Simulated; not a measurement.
**Nudged elastic band of LiSi16C16 (part 3 of 3)**

The same run, continued: LiSi16C16 (defect cell, 33 atoms in the cell); DFT PBE, scalar-relativistic, plane waves, PAW, no spin polarisation; cutoff 420 eV, 2×2×2 k-mesh, Gaussian smearing of 0.02 eV. The structure derives from a Materials Project entry. It belongs to a series of runs on one base structure; here: climbing-image band for the jump of Li by 2.54 A.

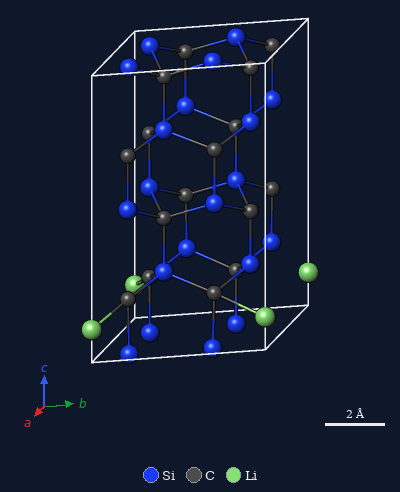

*The starting structure (ball-and-stick view of the cell of the calculation, seen slightly off an axis). An atom can appear more than once, as a periodic image.*

### The last band as extended XYZ, continued
```
33
Lattice="6.1839 0.0000 0.0000 -3.0919 5.3554 0.0000 0.0000 0.0000 10.1486" Properties=species:S:1:pos:R:3:forces:R:3 image=3 energy=-14393.25454
Si    0.0000    1.7983    2.5223    0.0000   0.0022   0.0053
Si    0.0000    1.7926    7.6200    0.0000  -0.0010   0.0055
Si   -1.5345    4.4562    2.5223    0.0019  -0.0011   0.0054
Si   -1.5395    4.4591    7.6200   -0.0008   0.0005   0.0054
Si    3.0919    1.7851    2.5680    0.0000   0.0000   0.0106
Si    3.0919    1.7851    7.5270    0.0000   0.0000   0.0141
Si    1.5345    4.4562    2.5223   -0.0019  -0.0011   0.0054
Si    1.5395    4.4591    7.6200    0.0008   0.0005   0.0054
Si    1.5378    0.8879    5.0661    0.0070   0.0040   0.0058
Si    1.6908    0.9762   10.1697   -0.0033  -0.0021   0.0061
Si    0.0000    3.5702    5.0672    0.0000   0.0000   0.0090
Si    0.0000    3.5702   10.1722    0.0000   0.0000  -0.0023
Si    4.6460    0.8879    5.0661   -0.0070   0.0040   0.0058
Si    4.4930    0.9762   10.1697    0.0033  -0.0021   0.0061
Si    3.0919    3.5796    5.0661    0.0000  -0.0081   0.0058
Si    3.0919    3.4029   10.1697    0.0000   0.0040   0.0061
C     0.0000    1.7854    4.4350    0.0000  -0.0020  -0.0061
C     0.0000    1.7938    9.5465    0.0000   0.0035  -0.0057
C    -1.5457    4.4627    4.4350   -0.0017   0.0010  -0.0061
C    -1.5384    4.4584    9.5465    0.0030  -0.0018  -0.0056
C     3.0919    1.7851    4.4624    0.0000   0.0000  -0.0038
C     3.0919    1.7851    9.4097    0.0000   0.0001  -0.0189
C     1.5457    4.4627    4.4350    0.0017   0.0010  -0.0061
C     1.5384    4.4584    9.5465   -0.0031  -0.0018  -0.0056
C     1.5608    0.9011    1.9073   -0.0011  -0.0007  -0.0096
C     1.5381    0.8880    6.9762   -0.0010  -0.0006  -0.0067
C     0.0000    3.5702    1.9105    0.0000   0.0000   0.0005
C     0.0000    3.5702    6.9817    0.0000   0.0000  -0.0089
C     4.6231    0.9011    1.9073    0.0011  -0.0006  -0.0096
C     4.6458    0.8880    6.9762    0.0010  -0.0006  -0.0067
C     3.0919    3.5531    1.9073    0.0000   0.0013  -0.0096
C     3.0919    3.5794    6.9762    0.0000   0.0012  -0.0067
Li    0.0000    0.0000   -0.1384    0.0001   0.0002   0.0155
33
Lattice="6.1839 0.0000 0.0000 -3.0919 5.3554 0.0000 0.0000 0.0000 10.1486" Properties=species:S:1:pos:R:3:forces:R:3 image=4 energy=-14393.77736
Si    0.0000    1.7945    2.5189    0.0004  -0.0215   0.0646
Si    0.0000    1.7931    7.6059   -0.0003  -0.0014  -0.0051
Si   -1.5378    4.4581    2.5189   -0.0187   0.0110   0.0648
Si   -1.5391    4.4588    7.6060   -0.0012   0.0005  -0.0049
Si    3.0919    1.7851    2.5721   -0.0005   0.0000   0.1064
Si    3.0920    1.7851    7.5336    0.0003   0.0000   0.1093
Si    1.5378    4.4581    2.5189    0.0185   0.0105   0.0643
Si    1.5390    4.4588    7.6059    0.0013   0.0009  -0.0055
Si    1.5397    0.8889    5.0611    0.0124   0.0071   0.0465
Si    1.6672    0.9627   10.1943   -0.1235  -0.0690   0.2050
Si    0.0000    3.5702    5.0558   -0.0001   0.0000   0.0230
Si    0.0002    3.5703   10.1697    0.0027   0.0002   0.0480
Si    4.6442    0.8889    5.0611   -0.0124   0.0073   0.0462
Si    4.5166    0.9624   10.1941    0.1231  -0.0744   0.2019
Si    3.0919    3.5775    5.0611    0.0001  -0.0144   0.0463
Si    3.0916    3.4302   10.1942   -0.0049   0.1430   0.2032
C     0.0000    1.7854    4.4296   -0.0001  -0.0008   0.0306
C     0.0000    1.8031    9.5462    0.0002   0.0523   0.0607
C    -1.5458    4.4627    4.4296   -0.0007   0.0003   0.0307
C    -1.5304    4.4538    9.5463    0.0456  -0.0262   0.0609
C     3.0919    1.7851    4.4620    0.0000   0.0000   0.0652
C     3.0920    1.7851    9.4300    0.0017   0.0002   0.1607
C     1.5457    4.4627    4.4296    0.0007   0.0005   0.0303
C     1.5304    4.4538    9.5461   -0.0450  -0.0261   0.0603
C     1.5639    0.9029    1.9157    0.0168   0.0097   0.1029
C     1.5394    0.8887    6.9722    0.0082   0.0048   0.0424
C     0.0000    3.5703    1.9059    0.0001   0.0000   0.0443
C     0.0000    3.5702    6.9706    0.0000   0.0000  -0.0024
C     4.6200    0.9029    1.9156   -0.0168   0.0097   0.1024
C     4.6445    0.8887    6.9721   -0.0082   0.0047   0.0419
C     3.0919    3.5496    1.9156    0.0000  -0.0194   0.1026
C     3.0919    3.5779    6.9722   -0.0001  -0.0095   0.0421
Li    0.0000    0.0000   -0.5636    0.0004   0.0002  -2.1898
33
Lattice="6.1839 0.0000 0.0000 -3.0919 5.3554 0.0000 0.0000 0.0000 10.1486" Properties=species:S:1:pos:R:3:forces:R:3 image=5 energy=-14394.72417
Si    0.0000    1.7910    2.5215    0.0001  -0.0148   0.0637
Si    0.0000    1.8083    7.5861    0.0000   0.0640  -0.0284
Si   -1.5409    4.4599    2.5215   -0.0128   0.0075   0.0638
Si   -1.5259    4.4512    7.5861    0.0554  -0.0320  -0.0284
Si    3.0919    1.7851    2.5667   -0.0002   0.0000   0.0328
Si    3.0919    1.7851    7.5628    0.0000   0.0000   0.1735
Si    1.5409    4.4599    2.5215    0.0127   0.0073   0.0637
Si    1.5259    4.4512    7.5860   -0.0554  -0.0320  -0.0285
Si    1.5425    0.8906    5.0595    0.0113   0.0065   0.0461
Si    1.6253    0.9384   10.2020   -0.1704  -0.0979   0.0841
Si    0.0000    3.5702    5.0419   -0.0001   0.0000  -0.0076
Si    0.0001    3.5703   10.1636    0.0013   0.0002   0.0258
Si    4.6413    0.8906    5.0595   -0.0113   0.0066   0.0461
Si    4.5585    0.9382   10.2019    0.1703  -0.0995   0.0830
Si    3.0919    3.5742    5.0595    0.0001  -0.0130   0.0461
Si    3.0918    3.4786   10.2019   -0.0014   0.1971   0.0833
C     0.0000    1.7846    4.4303    0.0000  -0.0033   0.0567
C     0.0000    1.8008    9.5397    0.0001  -0.0087   0.0251
C    -1.5465    4.4631    4.4303   -0.0029   0.0016   0.0567
C    -1.5324    4.4550    9.5398   -0.0075   0.0044   0.0251
C     3.0919    1.7851    4.4573    0.0000   0.0000   0.0368
C     3.0920    1.7851    9.4721    0.0004   0.0001   0.2223
C     1.5464    4.4631    4.4303    0.0029   0.0017   0.0566
C     1.5324    4.4550    9.5397    0.0075   0.0043   0.0250
C     1.5596    0.9004    1.9218   -0.0174  -0.0101   0.0774
C     1.5428    0.8908    6.9740    0.0144   0.0083   0.0592
C     0.0000    3.5703    1.9035    0.0000   0.0000   0.0426
C     0.0000    3.5702    6.9528    0.0000   0.0000  -0.0219
C     4.6243    0.9004    1.9217    0.0174  -0.0100   0.0774
C     4.6410    0.8908    6.9739   -0.0144   0.0083   0.0592
C     3.0919    3.5545    1.9218    0.0001   0.0201   0.0774
C     3.0919    3.5738    6.9739    0.0000  -0.0166   0.0592
Li    0.0000    0.0000   -0.9810   -0.0001   0.0001  -1.6542
33
Lattice="6.1839 0.0000 0.0000 -3.0919 5.3554 0.0000 0.0000 0.0000 10.1486" Properties=species:S:1:pos:R:3:forces:R:3 image=6 energy=-14395.07925
Si    0.0000    1.7840    2.5308    0.0004  -0.0471   0.0140
Si    0.0001    1.8521    7.5554    0.0009  -0.0334  -0.0116
Si   -1.5470    4.4634    2.5308   -0.0404   0.0239   0.0140
Si   -1.4879    4.4295    7.5554   -0.0286   0.0175  -0.0117
Si    3.0919    1.7851    2.5573   -0.0008  -0.0006  -0.0274
Si    3.0920    1.7852    7.6238   -0.0017  -0.0009  -0.0150
Si    1.5469    4.4634    2.5309    0.0407   0.0236   0.0151
Si    1.4879    4.4293    7.5554    0.0283   0.0162  -0.0126
Si    1.5453    0.8922    5.0743   -0.0288  -0.0165  -0.0345
Si    1.5836    0.9143   10.1873   -0.0006  -0.0004   0.0398
Si    0.0000    3.5702    5.0143    0.0003   0.0001  -0.0484
Si    0.0001    3.5703   10.1443   -0.0011  -0.0004   0.0408
Si    4.6386    0.8922    5.0743    0.0288  -0.0166  -0.0338
Si    4.6003    0.9141   10.1873    0.0000   0.0021   0.0396
Si    3.0919    3.5710    5.0743    0.0000   0.0333  -0.0335
Si    3.0918    3.5269   10.1873    0.0018  -0.0013   0.0397
C     0.0000    1.7807    4.4395   -0.0003  -0.0020   0.0189
C     0.0000    1.7922    9.5118    0.0006  -0.0170  -0.0086
C    -1.5498    4.4650    4.4395   -0.0019   0.0007   0.0187
C    -1.5398    4.4592    9.5118   -0.0140   0.0090  -0.0081
C     3.0919    1.7851    4.4638    0.0005   0.0003   0.0192
C     3.0919    1.7851    9.5266    0.0002   0.0003  -0.0055
C     1.5498    4.4650    4.4396    0.0016   0.0009   0.0187
C     1.5398    4.4592    9.5116    0.0129   0.0077  -0.0067
C     1.5504    0.8951    1.9222    0.0024   0.0012  -0.0113
C     1.5411    0.8898    6.9959   -0.0089  -0.0052   0.0026
C     0.0000    3.5703    1.9017   -0.0007  -0.0003  -0.0116
C     0.0000    3.5703    6.9124   -0.0011  -0.0007   0.0306
C     4.6334    0.8951    1.9222   -0.0022   0.0015  -0.0120
C     4.6429    0.8897    6.9960    0.0087  -0.0045   0.0030
C     3.0919    3.5651    1.9222    0.0003  -0.0025  -0.0119
C     3.0919    3.5760    6.9960    0.0005   0.0097   0.0029
Li   -0.0003   -0.0002   -1.3750    0.0021   0.0013  -0.0136
```

This output came from the following input.

### Input file
```yaml
crystal:
  lattice:
    - [6.1838730322, 0.0, 0.0]
    - [-3.0919365161, 5.3553911397, 0.0]
    - [0.0, 0.0, 10.1485845858]
  atoms:
    - { symbol: Si, position: [0.1707185972, 0.3414375032, 0.2538167909] }
    - { symbol: Si, position: [0.1665956326, 0.3331888595, 0.7500045193] }
    - { symbol: Si, position: [0.1706858862, 0.8292570648, 0.2538178682] }
    - { symbol: Si, position: [0.1665944126, 0.8334047069, 0.7500039164] }
    - { symbol: Si, position: [0.6666749224, 0.3333475598, 0.2495777908] }
    - { symbol: Si, position: [0.6666641002, 0.3333264949, 0.7440847492] }
    - { symbol: Si, position: [0.6585722878, 0.8292574681, 0.2538186723] }
    - { symbol: Si, position: [0.6668126478, 0.833404849, 0.7500046315] }
    - { symbol: Si, position: [0.3331136481, 0.1665520894, 0.4993775296] }
    - { symbol: Si, position: [0.3458315794, 0.1729356243, 0.9944757543] }
    - { symbol: Si, position: [0.3333329851, 0.6666661478, 0.5019901865] }
    - { symbol: Si, position: [0.3333392348, 0.66667698, 1.0012145909] }
    - { symbol: Si, position: [0.833438146, 0.1665534646, 0.4993778803] }
    - { symbol: Si, position: [0.8271044353, 0.1729351074, 0.9944755283] }
    - { symbol: Si, position: [0.8334371898, 0.6668734202, 0.4993800273] }
    - { symbol: Si, position: [0.8270732098, 0.6541469825, 0.9944793399] }
    - { symbol: C, position: [0.1671423175, 0.3342865588, 0.4394053705] }
    - { symbol: C, position: [0.1661457081, 0.3322910071, 0.9393520134] }
    - { symbol: C, position: [0.1671358371, 0.8328442077, 0.4394080706] }
    - { symbol: C, position: [0.166130062, 0.8338704951, 0.9393588883] }
    - { symbol: C, position: [0.6666670149, 0.3333338522, 0.4373866748] }
    - { symbol: C, position: [0.6666655571, 0.3333310887, 0.9311179797] }
    - { symbol: C, position: [0.6657093635, 0.8328456778, 0.4394086178] }
    - { symbol: C, position: [0.667740662, 0.8338705039, 0.9393588349] }
    - { symbol: C, position: [0.3346593368, 0.1673248497, 0.187249103] }
    - { symbol: C, position: [0.3325082642, 0.1662540919, 0.6874545574] }
    - { symbol: C, position: [0.3333356866, 0.6666674984, 0.1887159023] }
    - { symbol: C, position: [0.3333322816, 0.6666625455, 0.6898425276] }
    - { symbol: C, position: [0.8326669092, 0.1673274416, 0.1872508523] }
    - { symbol: C, position: [0.8337475986, 0.166253661, 0.6874540342] }
    - { symbol: C, position: [0.8326648438, 0.6653256024, 0.1872385653] }
    - { symbol: C, position: [0.8337441964, 0.6674872171, 0.6874576529] }
    - { symbol: Li, position: [-3.0173e-05, -6.17675e-05, 0.1145115947] }
basis:
  ecutwfc: 420
  xc_grid: 2
kpoints:
  mp_grid: { grid: [2, 2, 2], shift: [0.0, 0.0, 0.0] }
hamiltonian:
  xc: pbe
scf:
  occupations: { method: gaussian, width: 0.02 }
output:
  forces: true
neb:
  images: 5
  f_tol: 0.05
  max_iterations: 70
  order_check: false
  final_atoms:
    - { symbol: Si, position: [0.1665534646, 0.3331153186, 0.2493778803] }
    - { symbol: Si, position: [0.1729351074, 0.3458306721, 0.7444755283] }
    - { symbol: Si, position: [0.1665520894, 0.8334384412, 0.2493775296] }
    - { symbol: Si, position: [0.1729356243, 0.8271040448, 0.7444757543] }
    - { symbol: Si, position: [0.6666661478, 0.3333331627, 0.2519901865] }
    - { symbol: Si, position: [0.66667698, 0.3333377451, 0.7512145909] }
    - { symbol: Si, position: [0.6668734202, 0.8334362304, 0.2493800273] }
    - { symbol: Si, position: [0.6541469825, 0.8270737727, 0.7444793399] }
    - { symbol: Si, position: [0.3331888595, 0.1665932269, 0.5000045193] }
    - { symbol: Si, position: [0.3414375032, 0.1707189059, 1.0038167909] }
    - { symbol: Si, position: [0.3333264949, 0.6666623947, 0.4940847492] }
    - { symbol: Si, position: [0.3333475598, 0.6666726373, 0.9995777908] }
    - { symbol: Si, position: [0.833404849, 0.1665922012, 0.5000046315] }
    - { symbol: Si, position: [0.8292574681, 0.1706851802, 1.0038186723] }
    - { symbol: Si, position: [0.8334047069, 0.6668102943, 0.5000039164] }
    - { symbol: Si, position: [0.8292570648, 0.6585711786, 1.0038178682] }
    - { symbol: C, position: [0.166253661, 0.3325060625, 0.4374540342] }
    - { symbol: C, position: [0.1673274416, 0.3346605324, 0.9372508523] }
    - { symbol: C, position: [0.1662540919, 0.8337458277, 0.4374545574] }
    - { symbol: C, position: [0.1673248497, 0.8326655129, 0.937249103] }
    - { symbol: C, position: [0.6666625455, 0.333330264, 0.4398425276] }
    - { symbol: C, position: [0.6666674984, 0.3333318118, 0.9387159023] }
    - { symbol: C, position: [0.6674872171, 0.8337430207, 0.4374576529] }
    - { symbol: C, position: [0.6653256024, 0.8326607586, 0.9372385653] }
    - { symbol: C, position: [0.3342865588, 0.1671442413, 0.1894053705] }
    - { symbol: C, position: [0.3322910071, 0.166145299, 0.6893520134] }
    - { symbol: C, position: [0.3333338522, 0.6666668373, 0.1873866748] }
    - { symbol: C, position: [0.3333310887, 0.6666655315, 0.6811179797] }
    - { symbol: C, position: [0.8328456778, 0.1671363144, 0.1894086178] }
    - { symbol: C, position: [0.8338705039, 0.1661298419, 0.6893588349] }
    - { symbol: C, position: [0.8328442077, 0.6657083706, 0.1894080706] }
    - { symbol: C, position: [0.8338704951, 0.6677404331, 0.6893588883] }
    - { symbol: Li, position: [-6.17675e-05, -3.15945e-05, -0.1354884053] }
```

Launched with:
```bash
dft run input.yaml --threads 4 --pin off --max-ram 10240MiB --backend cpu --events-out ev --progress --plain --runs-dir out
```

### Key numbers

| quantity | value |
| --- | --- |
| outcome | converged |
| highest image above the start | 1.825 eV |
| highest image above the end | 1.825 eV |
| electrons treated | 131 |
| hardware | 4 threads of Arm Neoverse V2, 24 GiB of memory available, shared host |
| wall time | 2.1 min (CPU time 5.6 min) |
| peak memory | 2.1 GiB |

### Notes

The k-point mesh may be coarse for a cell of this size, so the results may not be converged. The order of the saddle point was not checked.
